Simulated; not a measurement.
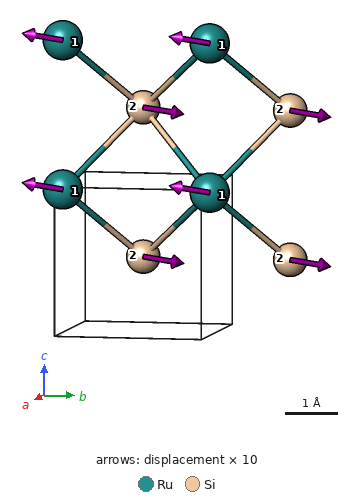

A relaxation of crystalline SiRu (set up in P1). The starting structure is drawn; purple arrows show the displacements, magnified 10 times.

Style: ball-and-stick. Shown: the cell of the calculation, repeated 1 × 2 × 2 with one cell outlined, slightly off an axis.

The run lets the atoms move in a fixed cell, from a rattled start.

Theory: Kohn-Sham DFT of a periodic cell, r2SCAN, built-in PAW.

Input file:
```yaml
crystal:
  lattice:
    - [2.91612407, 0.0, 0.0]
    - [0.0, 2.91612407, 0.0]
    - [0.0, 0.0, 2.91612407]
  atoms:
    - { symbol: Ru, position: [-0.033271, 0.049314, -0.018342] }
    - { symbol: Si, position: [0.49691, 0.499035, 0.493144] }
hamiltonian:
  xc: r2scan
  pseudopotentials: { kind: paw }
kpoints:
  mp_grid: { grid: [9, 9, 9] }
scf:
  occupations: { method: methfessel_paxton, width: 0.1 }
output:
  forces: true
  stress: true
relax:
  f_tol: 0.01
  max_steps: 40
```

Command:
```bash
dft run input.yaml --threads 1 --pin off --max-ram 2560MiB --backend cpu --events-out ev --progress --plain --runs-dir out
```

Q: What happened in the run?

A: The energy falls by 37.4 meV per atom in 3 accepted moves (4 points after the start). The largest force component goes from 0.77 to 0.00015 eV/Å. 1 step only repeated the SCF at the same geometry. The largest moves, 0.087 Å, are those of Ru1 and Si2. Ru1 goes along [2 −3 1]. Largest moves by element: Ru 0.087 Å, Si 0.087 Å. The cell stays as it was. Among the contacts that change: Ru1–Si2 2.681 → 2.525 Å, Ru1–Si2 (another image) 2.372 → 2.525 Å, Ru1–Si2 (another image) 2.645 → 2.525 Å, Ru1–Si2 (another image) 2.413 → 2.525 Å. The space group (tolerance 0.01 Å) goes from P1 (No. 1) to Pm-3m (No. 221). Cost: 70 s on 1 thread of Intel(R) Xeon(R) 6975P-C (Granite Rapids), on a shared host, peak memory 0.58 GiB.
